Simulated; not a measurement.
# BaAs2Pd2: elastic constants, part 2 of 4

The task, for BaAs2Pd2: relax the cell, tighten the relaxation for response calculations and get the elastic tensor.

DFT PBEsol, scalar-relativistic, plane waves, PAW. The steps go on from the part before.

**3. Full relaxation**

Edit input.yaml of step 2 so:

```diff
@@ -14,3 +14,3 @@
 kpoints:
-  mp_grid: { grid: [4, 4, 4] }
+  mp_grid: { grid: [8, 8, 6] }
 hamiltonian:
@@ -23 +23,6 @@
   eigenvalues: true
+relax:
+  adjacent_minimum: "off"
+  f_tol: 0.005
+  max_steps: 80
+  cell: { stress_tol: 0.05 }
```

On the command line:

```console
$ dft run input.yaml --threads 2 --pin off --max-ram 5120MiB --backend cpu --events-out ev --progress --plain --runs-dir out
```

Log:

```text
Warning: RAYON_NUM_THREADS=2 ignored (pool sized by the plan → 2); use --threads N
Engine: dft, x86_64-unknown-linux-gnu
Pseudopotentials: kind: paw
Pseudopotential: Ba, paw, valence charge 10, recommended cutoff 420 eV (normal), Ba.paw
Pseudopotential: As, paw, valence charge 15, recommended cutoff 420 eV (normal), As.paw
Pseudopotential: Pd, paw, valence charge 18, recommended cutoff 420 eV (normal), Pd.paw
Functional definition: PBEsol
  exchange = pbesol_x
  correlation = pbesol_c
Crystal: 5 atoms, lattice volume = 110.795 Å³
Basis set: ecut = 420 eV, 2147 PW (Γ), exchange–correlation on 60×60×80 points (8 copies of the dense FFT grid, shifted against one another)
Bands: 46, of which v1, the nominal top of the filled ones, is band 38 counted from 1 (37 counted from 0)
Symmetry: 16 space group operations
Space group: P4/mmm (ITA 123), of the structure as read, at distance tolerance 4.8e-5 Å
k-points: 60 of 384
Non-local potential: Ba, projectors of the file, l = 0: 3, l = 1: 2, l = 2: 2, l = 3: 2
Non-local potential: As, projectors of the file, l = 0: 2, l = 1: 2, l = 2: 3, l = 3: 1
Non-local potential: Pd, projectors of the file, l = 0: 2, l = 1: 2, l = 2: 2, l = 3: 1
PAW form: soft (Blöchl's): semilocal exchange-correlation on the pseudo side does not see the compensation charge
PAW frozen core: Ba, regenerated for the run's functional, and the local potential with it (the file was generated under x = pbe(κ = 0.804, μ = 0.2195149727645171), c = pbe(β = 0.06672455060314922))
PAW frozen core: As, regenerated for the run's functional, and the local potential with it (the file was generated under x = pbe(κ = 0.804, μ = 0.2195149727645171), c = pbe(β = 0.06672455060314922))
PAW frozen core: Pd, regenerated for the run's functional, and the local potential with it (the file was generated under x = pbe(κ = 0.804, μ = 0.2195149727645171), c = pbe(β = 0.06672455060314922))
PAW one-centre angular grid: Ba, 194 points (default); XC on 64 Gauss nodes
PAW one-centre angular grid: As, 590 points (default); XC on 64 Gauss nodes
PAW one-centre angular grid: Pd, 590 points (default); XC on 64 Gauss nodes
Initial density: superposition of atomic densities (neutral atoms: chi_scale 0, normalization atom), corrected by the library's trained network
Initial wavefunctions: pseudopotential atomic-orbital guess
Functional: x = pbesol(κ = 0.804, μ = 0.12345679012345678), c = pbesol(β = 0.046)
SCF iter   1: F=—  HF=-29305.821726 eV  |F-HF|=—  |Δ(HF+E_count)|=         —  Δρ=6.64e-3  dr2=4.13e-2  ethr=1.77e-3  ⟨swp⟩=8.1  Hψ=11487  notcnv=0  defer=12
preconditioner: auto → Kerker (q_TF=auto, 2.562 Å⁻¹)  [metal: Δε(μ)=0.077 eV  Ē_g=8.758 eV  σ=0.100 eV  W_gap=0.37  n_scr=28 (ndim 8)  ℏωp=21.7 eV  f_vac=0.004  D(μ)=1.65/eV (n_scr^D=6)]
SCF iter   2: F=—  HF=-29305.813799 eV  |F-HF|=—  |Δ(HF+E_count)|=   7.93e-3  Δρ=3.32e-3  dr2=1.38e-2  ethr=5.43e-5  ⟨swp⟩=2.8  Hψ=5404  notcnv=0  defer=20
SCF iter   3: F=—  HF=-29305.809988 eV  |F-HF|=—  |Δ(HF+E_count)|=   3.81e-3  Δρ=7.82e-4  dr2=2.80e-3  ethr=1.81e-5  ⟨swp⟩=2.0  Hψ=3459  notcnv=0  defer=20
SCF iter   4: F=—  HF=-29305.809528 eV  |F-HF|=—  |Δ(HF+E_count)|=   4.60e-4  Δρ=3.68e-4  dr2=6.76e-4  ethr=3.68e-6  ⟨swp⟩=2.4  Hψ=4198  notcnv=0  defer=20
SCF iter   5: F=—  HF=-29305.809365 eV  |F-HF|=—  |Δ(HF+E_count)|=   1.63e-4  Δρ=1.59e-4  dr2=8.84e-5  ethr=8.89e-7  ⟨swp⟩=2.0  Hψ=4504  notcnv=0  defer=20
SCF iter   6: F=—  HF=-29305.809374 eV  |F-HF|=—  |Δ(HF+E_count)|=   8.69e-6  Δρ=7.38e-5  dr2=1.72e-5  ethr=1.16e-7  ⟨swp⟩=2.0  Hψ=4701  notcnv=0  defer=20
SCF iter   7: F=—  HF=-29305.809370 eV  |F-HF|=—  |Δ(HF+E_count)|=   4.00e-6  Δρ=2.89e-5  dr2=1.37e-6  ethr=2.26e-8  ⟨swp⟩=2.0  Hψ=4394  notcnv=0  defer=20
SCF iter   8: F=—  HF=-29305.809370 eV  |F-HF|=—  |Δ(HF+E_count)|=   5.01e-8  Δρ=1.11e-5  dr2=3.20e-7  ethr=1.81e-9  ⟨swp⟩=2.0  Hψ=4745  notcnv=0  defer=20
SCF iter   9: F=-29305.809370 eV  HF=-29305.809370 eV  |F-HF|=7.07e-9  |Δ(HF+E_count)|=   1.53e-8  Δρ=2.69e-6  dr2=2.04e-8  ethr=1.32e-10  ⟨swp⟩=10.7  Hψ=13037  notcnv=0
SCF 1 converged in 9 iterations: F = -29305.809370 eV  dr2 = 2.04e-8
relax step   1: F+E_penalty+E_count = -29305.80936960 eV  Δ(F+E_penalty+E_count) = +0.000e0 eV  max|allowed force component| = 3.073e-1 eV/Å  Δτ_max = 0.0000 Å  P = -1.768 GPa  Ω = 110.795 Å³  (9 SCF iters, dr2 threshold 1.00e-7 eV, accepted)
Crystal: 5 atoms, lattice volume = 105.397 Å³
Basis set: ecut = 420 eV, 2035 PW (Γ), exchange–correlation on 60×60×80 points (8 copies of the dense FFT grid, shifted against one another)
Initial density: handed on by an earlier stage of this run
Initial wavefunctions: those handed on with the density
iter 1 solved again at ethr=4.98e-4 eV; its pass at ethr=3.10e-3 eV (dr2=3.78e-1 eV) is discarded
SCF iter   1: F=—  HF=-29305.925164 eV  |F-HF|=—  |Δ(HF+E_count)|=         —  Δρ=1.21e-2  dr2=3.80e-1  ethr=4.98e-4  ⟨swp⟩=1.6  Hψ=14301  notcnv=0
preconditioner: auto → Kerker (q_TF=auto, 2.584 Å⁻¹)  [metal: Δε(μ)=0.015 eV  Ē_g=8.802 eV  σ=0.100 eV  W_gap=0.08  n_scr=28 (ndim 8)  ℏωp=22.3 eV  f_vac=0.000  D(μ)=2.69/eV (n_scr^D=18)]
SCF iter   2: F=—  HF=-29305.885938 eV  |F-HF|=—  |Δ(HF+E_count)|=   3.92e-2  Δρ=5.94e-3  dr2=1.25e-1  ethr=4.98e-4  ⟨swp⟩=2.0  Hψ=3405  notcnv=0
SCF iter   3: F=—  HF=-29305.864435 eV  |F-HF|=—  |Δ(HF+E_count)|=   2.15e-2  Δρ=1.69e-3  dr2=1.61e-2  ethr=1.65e-4  ⟨swp⟩=2.1  Hψ=4113  notcnv=0
SCF iter   4: F=—  HF=-29305.861054 eV  |F-HF|=—  |Δ(HF+E_count)|=   3.38e-3  Δρ=5.68e-4  dr2=7.63e-4  ethr=2.11e-5  ⟨swp⟩=2.0  Hψ=4374  notcnv=0
SCF iter   5: F=—  HF=-29305.860885 eV  |F-HF|=—  |Δ(HF+E_count)|=   1.69e-4  Δρ=1.90e-4  dr2=7.35e-5  ethr=1.00e-6  ⟨swp⟩=2.0  Hψ=4816  notcnv=0
SCF iter   6: F=—  HF=-29305.860872 eV  |F-HF|=—  |Δ(HF+E_count)|=   1.30e-5  Δρ=1.08e-4  dr2=1.83e-5  ethr=9.68e-8  ⟨swp⟩=2.0  Hψ=4768  notcnv=0
SCF iter   7: F=—  HF=-29305.860868 eV  |F-HF|=—  |Δ(HF+E_count)|=   3.55e-6  Δρ=2.99e-5  dr2=1.72e-6  ethr=2.41e-8  ⟨swp⟩=2.1  Hψ=4573  notcnv=0
SCF iter   8: F=-29305.860868 eV  HF=-29305.860868 eV  |F-HF|=6.80e-8  |Δ(HF+E_count)|=   1.64e-7  Δρ=9.28e-6  dr2=1.72e-7  ethr=6.58e-10  ⟨swp⟩=7.8  Hψ=12784  notcnv=0
SCF 2 converged in 8 iterations: F = -29305.860868 eV  dr2 = 1.72e-7
relax step   2: F+E_penalty+E_count = -29305.86086780 eV  Δ(F+E_penalty+E_count) = -5.150e-2 eV  max|allowed force component| = 2.860e-1 eV/Å  Δτ_max = 0.0594 Å  P = +0.748 GPa  Ω = 105.397 Å³  energy of the carried Pulay correction = +8.442e-4 eV  (8 SCF iters, dr2 threshold 5.00e-7 eV, accepted)
Crystal: 5 atoms, lattice volume = 104.786 Å³
iter 1 solved again at ethr=7.28e-6 eV; its pass at ethr=3.10e-3 eV (dr2=5.54e-3 eV) is discarded
SCF iter   1: F=—  HF=-29305.871237 eV  |F-HF|=—  |Δ(HF+E_count)|=         —  Δρ=2.08e-3  dr2=5.67e-3  ethr=7.28e-6  ⟨swp⟩=2.1  Hψ=13197  notcnv=0
preconditioner: auto → Kerker (q_TF=auto, 2.586 Å⁻¹)  [metal: Δε(μ)=0.045 eV  Ē_g=8.900 eV  σ=0.100 eV  W_gap=0.24  n_scr=28 (ndim 8)  ℏωp=22.4 eV  f_vac=0.000  D(μ)=1.22/eV (n_scr^D=2)]
SCF iter   2: F=—  HF=-29305.870468 eV  |F-HF|=—  |Δ(HF+E_count)|=   7.70e-4  Δρ=1.18e-3  dr2=2.42e-3  ethr=7.28e-6  ⟨swp⟩=1.3  Hψ=2793  notcnv=0
SCF iter   3: F=—  HF=-29305.869888 eV  |F-HF|=—  |Δ(HF+E_count)|=   5.79e-4  Δρ=2.44e-4  dr2=2.96e-4  ethr=3.19e-6  ⟨swp⟩=2.2  Hψ=4457  notcnv=0
SCF iter   4: F=—  HF=-29305.869865 eV  |F-HF|=—  |Δ(HF+E_count)|=   2.37e-5  Δρ=1.45e-4  dr2=5.37e-5  ethr=3.90e-7  ⟨swp⟩=2.0  Hψ=4748  notcnv=0
SCF iter   5: F=—  HF=-29305.869849 eV  |F-HF|=—  |Δ(HF+E_count)|=   1.54e-5  Δρ=5.57e-5  dr2=5.42e-6  ethr=7.06e-8  ⟨swp⟩=2.0  Hψ=4685  notcnv=0
SCF iter   6: F=—  HF=-29305.869848 eV  |F-HF|=—  |Δ(HF+E_count)|=   1.39e-6  Δρ=2.20e-5  dr2=8.95e-7  ethr=7.13e-9  ⟨swp⟩=2.0  Hψ=4750  notcnv=0
SCF iter   7: F=-29305.869848 eV  HF=-29305.869848 eV  |F-HF|=2.33e-8  |Δ(HF+E_count)|=   1.80e-7  Δρ=4.76e-6  dr2=5.25e-8  ethr=6.58e-10  ⟨swp⟩=7.0  Hψ=12734  notcnv=0
SCF 3 converged in 7 iterations: F = -29305.869848 eV  dr2 = 5.25e-8
relax step   3: F+E_penalty+E_count = -29305.86984767 eV  Δ(F+E_penalty+E_count) = -8.980e-3 eV  max|allowed force component| = 7.565e-2 eV/Å  Δτ_max = 0.0291 Å  P = +0.441 GPa  Ω = 104.786 Å³  energy of the carried Pulay correction = +9.424e-4 eV  (7 SCF iters, dr2 threshold 5.00e-7 eV, accepted)
Crystal: 5 atoms, lattice volume = 104.903 Å³
iter 1 solved again at ethr=1.60e-6 eV; its pass at ethr=3.10e-3 eV (dr2=1.21e-3 eV) is discarded
SCF iter   1: F=—  HF=-29305.871697 eV  |F-HF|=—  |Δ(HF+E_count)|=         —  Δρ=1.02e-3  dr2=1.09e-3  ethr=1.60e-6  ⟨swp⟩=3.0  Hψ=13011  notcnv=0
preconditioner: auto → Kerker (q_TF=auto, 2.586 Å⁻¹)  [metal: Δε(μ)=0.024 eV  Ē_g=8.902 eV  σ=0.100 eV  W_gap=0.13  n_scr=28 (ndim 8)  ℏωp=22.3 eV  f_vac=0.000  D(μ)=1.03/eV (n_scr^D=2)]
SCF iter   2: F=—  HF=-29305.871544 eV  |F-HF|=—  |Δ(HF+E_count)|=   1.53e-4  Δρ=5.12e-4  dr2=3.02e-4  ethr=1.43e-6  ⟨swp⟩=1.5  Hψ=2920  notcnv=0
SCF iter   3: F=—  HF=-29305.871523 eV  |F-HF|=—  |Δ(HF+E_count)|=   2.07e-5  Δρ=1.08e-4  dr2=2.76e-5  ethr=3.97e-7  ⟨swp⟩=2.0  Hψ=4536  notcnv=0
SCF iter   4: F=—  HF=-29305.871517 eV  |F-HF|=—  |Δ(HF+E_count)|=   6.66e-6  Δρ=3.95e-5  dr2=3.19e-6  ethr=3.63e-8  ⟨swp⟩=2.0  Hψ=4965  notcnv=0
SCF iter   5: F=—  HF=-29305.871515 eV  |F-HF|=—  |Δ(HF+E_count)|=   1.26e-6  Δρ=2.02e-5  dr2=7.90e-7  ethr=4.20e-9  ⟨swp⟩=2.0  Hψ=4427  notcnv=0
SCF iter   6: F=-29305.871515 eV  HF=-29305.871515 eV  |F-HF|=1.49e-8  |Δ(HF+E_count)|=   2.08e-7  Δρ=6.25e-6  dr2=5.12e-8  ethr=6.58e-10  ⟨swp⟩=7.1  Hψ=12924  notcnv=0
SCF 4 converged in 6 iterations: F = -29305.871515 eV  dr2 = 5.12e-8
relax step   4: F+E_penalty+E_count = -29305.87151510 eV  Δ(F+E_penalty+E_count) = -1.667e-3 eV  max|allowed force component| = 7.187e-3 eV/Å  Δτ_max = 0.0108 Å  P = +0.046 GPa  Ω = 104.903 Å³  energy of the carried Pulay correction = +9.235e-4 eV  (6 SCF iters, dr2 threshold 5.00e-7 eV, accepted)
Crystal: 5 atoms, lattice volume = 105.032 Å³
iter 1 solved again at ethr=1.87e-7 eV; its pass at ethr=3.10e-3 eV (dr2=1.42e-4 eV) is discarded
SCF iter   1: F=—  HF=-29305.871505 eV  |F-HF|=—  |Δ(HF+E_count)|=         —  Δρ=2.52e-4  dr2=1.58e-4  ethr=1.87e-7  ⟨swp⟩=2.0  Hψ=12028  notcnv=0
preconditioner: auto → Kerker (q_TF=auto, 2.585 Å⁻¹)  [metal: Δε(μ)=0.032 eV  Ē_g=8.897 eV  σ=0.100 eV  W_gap=0.18  n_scr=28 (ndim 8)  ℏωp=22.3 eV  f_vac=0.000  D(μ)=1.06/eV (n_scr^D=2)]
SCF iter   2: F=—  HF=-29305.871494 eV  |F-HF|=—  |Δ(HF+E_count)|=   1.16e-5  Δρ=1.26e-4  dr2=5.43e-5  ethr=1.87e-7  ⟨swp⟩=1.1  Hψ=2763  notcnv=0
SCF iter   3: F=—  HF=-29305.871522 eV  |F-HF|=—  |Δ(HF+E_count)|=   2.80e-5  Δρ=3.56e-5  dr2=7.29e-6  ethr=7.14e-8  ⟨swp⟩=1.9  Hψ=3372  notcnv=0
SCF iter   4: F=—  HF=-29305.871513 eV  |F-HF|=—  |Δ(HF+E_count)|=   8.90e-6  Δρ=1.36e-5  dr2=3.77e-7  ethr=9.59e-9  ⟨swp⟩=2.0  Hψ=4741  notcnv=0
SCF iter   5: F=—  HF=-29305.871513 eV  |F-HF|=—  |Δ(HF+E_count)|=   9.35e-8  Δρ=3.80e-6  dr2=3.08e-8  ethr=4.96e-10  ⟨swp⟩=2.0  Hψ=4411  notcnv=0
SCF iter   6: F=—  HF=-29305.871513 eV  |F-HF|=—  |Δ(HF+E_count)|=   4.84e-9  Δρ=1.43e-6  dr2=3.54e-9  ethr=1.01e-11  ⟨swp⟩=6.5  Hψ=12456  notcnv=0
SCF iter   7: F=-29305.871513 eV  HF=-29305.871513 eV  |F-HF|=3.35e-10  |Δ(HF+E_count)|=   4.40e-9  Δρ=7.02e-7  dr2=8.70e-10  ethr=4.66e-12  ⟨swp⟩=5.0  Hψ=10302  notcnv=0
SCF 5 converged in 7 iterations: F = -29305.871513 eV  dr2 = 8.70e-10
relax step   5: F+E_penalty+E_count = -29305.87151262 eV  Δ(F+E_penalty+E_count) = +2.484e-6 eV  max|allowed force component| = 2.929e-4 eV/Å  Δτ_max = 0.0018 Å  P = -0.026 GPa  Ω = 105.032 Å³  energy of the carried Pulay correction = +9.028e-4 eV  (7 SCF iters, dr2 threshold 7.69e-9 eV, accepted)
Initial wavefunctions: pseudopotential atomic-orbital guess (no wavefunctions were taken with the density)
iter 1 solved again at ethr=2.14e-6 eV; its pass at ethr=3.10e-3 eV (dr2=1.63e-3 eV) is discarded
SCF iter   1: F=—  HF=-29305.870466 eV  |F-HF|=—  |Δ(HF+E_count)|=         —  Δρ=7.67e-5  dr2=1.08e-6  ethr=2.14e-6  ⟨swp⟩=2.9  Hψ=17328  notcnv=0
eigensolver tolerance schedule: the retry pair's looser diagonalisation over-reported the residual by 1496.83 of it (diagonalisation noise at an unbounded share of the residual, at the tolerance the schedule requests for it); recorded, not acted on — ethr = c·dr2/N_el stays at c = 1.0e-1
preconditioner: auto → Kerker (q_TF=auto, 2.585 Å⁻¹)  [metal: Δε(μ)=0.030 eV  Ē_g=8.895 eV  σ=0.100 eV  W_gap=0.17  n_scr=28 (ndim 8)  ℏωp=22.3 eV  f_vac=0.000  D(μ)=1.06/eV (n_scr^D=2)]
SCF iter   2: F=—  HF=-29305.870508 eV  |F-HF|=—  |Δ(HF+E_count)|=   4.12e-5  Δρ=3.98e-5  dr2=3.78e-7  ethr=1.43e-9  ⟨swp⟩=3.0  Hψ=5418  notcnv=0
SCF iter   3: F=—  HF=-29305.870508 eV  |F-HF|=—  |Δ(HF+E_count)|=   1.04e-7  Δρ=1.13e-5  dr2=4.80e-8  ethr=4.97e-10  ⟨swp⟩=2.7  Hψ=5027  notcnv=0
SCF iter   4: F=—  HF=-29305.870508 eV  |F-HF|=—  |Δ(HF+E_count)|=   1.26e-9  Δρ=1.98e-6  dr2=3.75e-9  ethr=6.31e-11  ⟨swp⟩=2.0  Hψ=4395  notcnv=0
SCF iter   5: F=—  HF=-29305.870508 eV  |F-HF|=—  |Δ(HF+E_count)|=   1.17e-9  Δρ=7.48e-7  dr2=8.02e-10  ethr=4.94e-12  ⟨swp⟩=2.0  Hψ=4623  notcnv=0
SCF iter   6: F=—  HF=-29305.870508 eV  |F-HF|=—  |Δ(HF+E_count)|=  2.26e-10  Δρ=1.48e-7  dr2=5.12e-11  ethr=1.06e-12  ⟨swp⟩=2.0  Hψ=4532  notcnv=0
SCF iter   7: F=-29305.870508 eV  HF=-29305.870508 eV  |F-HF|=3.64e-12  |Δ(HF+E_count)|=  3.64e-12  Δρ=4.43e-8  dr2=4.32e-12  ethr=1.00e-12  ⟨swp⟩=4.3  Hψ=9921  notcnv=0
SCF 6 converged in 7 iterations: F = -29305.870508 eV  dr2 = 4.32e-12
relax step   6: F+E_penalty+E_count = -29305.87050765 eV  Δ(F+E_penalty+E_count) = +1.005e-3 eV  max|allowed force component| = 1.401e-4 eV/Å  Δτ_max = 0.0000 Å  P = -0.021 GPa  Ω = 105.032 Å³  stress off target by 2.44e-2 GPa  SCF on the basis re-selected at this cell (its energy is not comparable with the rows above)  (7 SCF iters)
basis re-selected at this cell: Δ(F+E_penalty+E_count) = +1.005e-3 eV, ΔP = +0.005 GPa vs the last step (what re-selecting the basis moved, of the pressure what is left beyond the Pulay correction that the steps carried, after the strain that the cell walked since its last selection, with what the two solves' SCF thresholds leave and, on support functions, any second-order correction that the steps lacked; it is no measure of the basis error at this ecutwfc). This SCF's stress stands 2.44e-2 GPa from its target on what of the cell is left free (relax.cell.stress_tol is 5.00e-2 GPa) and its largest allowed force component is 1.40e-4 eV/Å (relax.f_tol is 5.00e-3 eV/Å): within both
SCF converged after 7 iterations
Free energy (F): -29305.870508 eV
Harris-Foulkes:  -29305.870508 eV  (|F-HF|=3.64e-12)
Internal energy: -29305.865208 eV  (E = F + TS)
E sigma→0 (E₀):  -29305.867858 eV
Entropy (-TS):   -0.005299 eV (-1.060 meV/atom)
Fermi energy:    13.513327 eV
--- Per-component energies (eV) ---
  E_band       = -877.727926
  E_kinetic    = 1408.456273
  E_local      = -9560.632030  (includes V_loc(G=0)·N_el)
  E_nonlocal   = -837.205892
  E_hartree    = 4535.208867
  E_xc         = -662.246199
  E_vxc        = -720.016329  (∫ρ·V_xc dr)
  E_paw        = -16099.125818  (= ΣΔE_a)
  E_vpaw       = -238.748149  (= ΣTr[D̂ρ^β])
  E_aug_tail   = 0.000416  (compensation charges beyond the density's cutoff)
  E_ewald      = -8093.010164
  E_core_change = 2.689339  (= ΣΔE_core)
  E_smearing   = -0.005299  (= −TS)
  E_closure    = -0.000000  (closes the sum)
  Σ components = -29305.870508   (vs F -29305.870508, Δ=0.00e0)
--- Forces (eV/Å), atoms counted from 1 ---
  atom   1  Ba     0.00000000     0.00000000     0.00000000
  atom   2  As     0.00000000     0.00000000    -0.00014014
  atom   3  As     0.00000000     0.00000000     0.00014014
  atom   4  Pd    -0.00000000     0.00000000     0.00000000
  atom   5  Pd     0.00000000     0.00000000     0.00000000
  max |Σ_I F_I| component: 2.25e-29 eV/Å
--- Stress (GPa, compression-positive) ---
       -0.018944       0.000000       0.000000
        0.000000      -0.018944       0.000000
        0.000000       0.000000      -0.024425
  P = ⅓ Tr σ = -0.0208 GPa (-0.208 kbar)
--- Band table (eV; the first three rows and the last of 60) ---
  k-point 0: bands = ["-70.6858", "-70.6774", "-36.6436", "-36.6436", "-36.5631", "-36.5502", "-36.1712", "-36.1712", "-22.2199", "-22.1704", "-22.1704", "-22.1491", "-22.1491", "-22.1446", "-22.0844", "-22.0802", "-22.0795", "-22.0769", "-13.8099", "0.5099", "0.7309", "0.9726", "0.9726", "4.4799", "6.9425", "8.7964", "8.7964", "9.6505", "9.7616", "10.7966", "11.0601", "11.0601", "11.3003", "11.3003", "11.3387", "11.7092", "12.6271", "14.7514", "16.0401", "16.0401", "16.2512", "17.8297", "17.9635", "18.0962", "18.1806", "18.6001"]
  k-point 1: bands = ["-70.6858", "-70.6774", "-36.6436", "-36.6436", "-36.5631", "-36.5502", "-36.1712", "-36.1712", "-22.2156", "-22.1692", "-22.1692", "-22.1503", "-22.1503", "-22.1490", "-22.0843", "-22.0804", "-22.0794", "-22.0770", "-13.8093", "0.3662", "0.9704", "0.9704", "0.9750", "3.9535", "7.6030", "8.8130", "8.8130", "9.6527", "9.8533", "10.8669", "11.0323", "11.0323", "11.3681", "11.3681", "11.4389", "11.7118", "12.6271", "14.5618", "15.7512", "15.7512", "15.9947", "17.0803", "17.7790", "17.9039", "18.2563", "18.9571"]
  k-point 2: bands = ["-70.6858", "-70.6774", "-36.6436", "-36.6436", "-36.5631", "-36.5502", "-36.1712", "-36.1712", "-22.2044", "-22.1658", "-22.1658", "-22.1602", "-22.1537", "-22.1537", "-22.0839", "-22.0807", "-22.0790", "-22.0774", "-13.8082", "0.2329", "0.9662", "0.9662", "1.4067", "3.0972", "8.7266", "8.8444", "8.8444", "9.6571", "10.0346", "11.0243", "11.0575", "11.0575", "11.4170", "11.4170", "11.7198", "11.7991", "12.6271", "14.1686", "14.6970", "15.3616", "15.3616", "16.5513", "17.6034", "17.6835", "17.8530", "18.4701"]
  k-point 59: bands = ["-70.6815", "-70.6815", "-36.6831", "-36.6021", "-36.5564", "-36.5564", "-36.2101", "-36.1375", "-22.1953", "-22.1690", "-22.1662", "-22.1662", "-22.1555", "-22.1555", "-22.0826", "-22.0806", "-22.0786", "-22.0780", "-13.7554", "0.5890", "0.5890", "0.9791", "2.0991", "2.3628", "7.8273", "7.8273", "9.7897", "10.1760", "10.3667", "10.3667", "10.9368", "10.9588", "10.9588", "11.5555", "11.5555", "11.7458", "12.3951", "13.2767", "13.2767", "14.6654", "15.5033", "18.7967", "19.7617", "19.7617", "19.8062", "19.9801"]
--- Relaxed structure (5 steps of the walk, 5 accepted, 1 SCFs on fresh bases) ---
  F+E_penalty+E_count = -29305.87050765 eV   max|allowed force component| = 1.401e-4 eV/Å   (the final SCF, on the basis selected at the relaxed cell)
  cell:  # Å, volume = 105.0322 Å³
    - [4.329464424982723, 5.4837118561407713e-36, 0.0]
    - [5.4837118561407713e-36, 4.329464424982723, 0.0]
    - [0.0, 0.0, 5.603430790587095]
  atoms:
    - { symbol: Ba, position: [-1.4174238328538154e-35, 2.1489142402271305e-39, -7.496027526374984e-21] }
    - { symbol: As, position: [0.5, 0.5, 0.7415632392311979] }
    - { symbol: As, position: [0.5, 0.5, 0.2584367607688019] }
    - { symbol: Pd, position: [0.5, -1.0400744922699311e-36, 0.5] }
    - { symbol: Pd, position: [1.8908296399758523e-35, 0.5, 0.5] }
```

It took 2.7 min on 2 threads of Intel Xeon at 2.50GHz (Skylake/Cascade Lake), shared host; peak memory 0.59 GiB.

The steps of the relaxation:

```csv
step,energy from step 1 (eV/cell),largest force component (eV/Å),pressure (GPa),volume (Å³)
1,0.0000,0.3073,-1.77,110.80
2,-0.0515,0.2860,0.75,105.40
3,-0.0605,0.0756,0.44,104.79
4,-0.0621,0.0072,0.05,104.90
5,-0.0621,0.0003,-0.03,105.03
6,-0.0611,0.0001,-0.02,105.03
```

Step 1 is the start. Step 6 repeats the geometry before it on a plane-wave basis chosen anew for that cell, so its energy need not be comparable with the rows above.

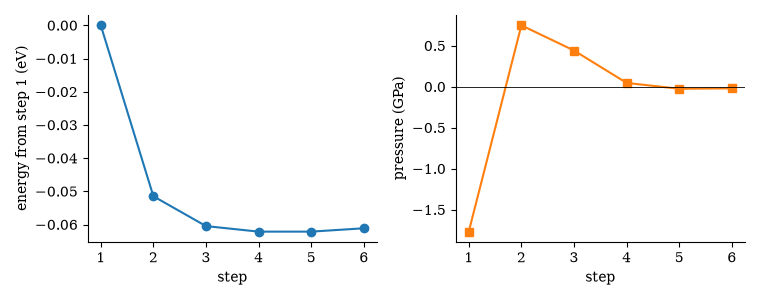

Energy and pressure along the relaxation.

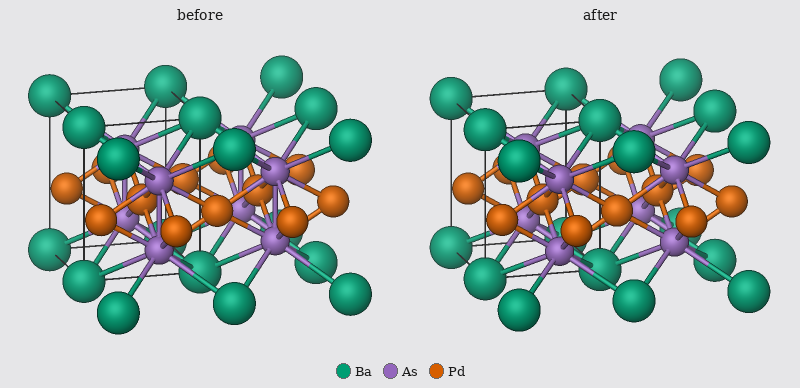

The structure before (left) and after (right) the relaxation, drawn at the same scale.

|  | before | after | change |
| --- | --- | --- | --- |
| a (Å) | 4.376 | 4.329 | -1.1 % |
| b (Å) | 4.376 | 4.329 | -1.1 % |
| c (Å) | 5.785 | 5.603 | -3.1 % |
| volume (Å³/atom) | 22.16 | 21.01 | -5.2 % |
| shortest distance (Å) | 2.545 | 2.553 | +0.3 % |
| space group (0.01 Å) | P4/mmm | P4/mmm | same |

The run keeps the 16 symmetry operations of the start, so it could not have lowered the symmetry.

(Part 2 of 4 ends here.)
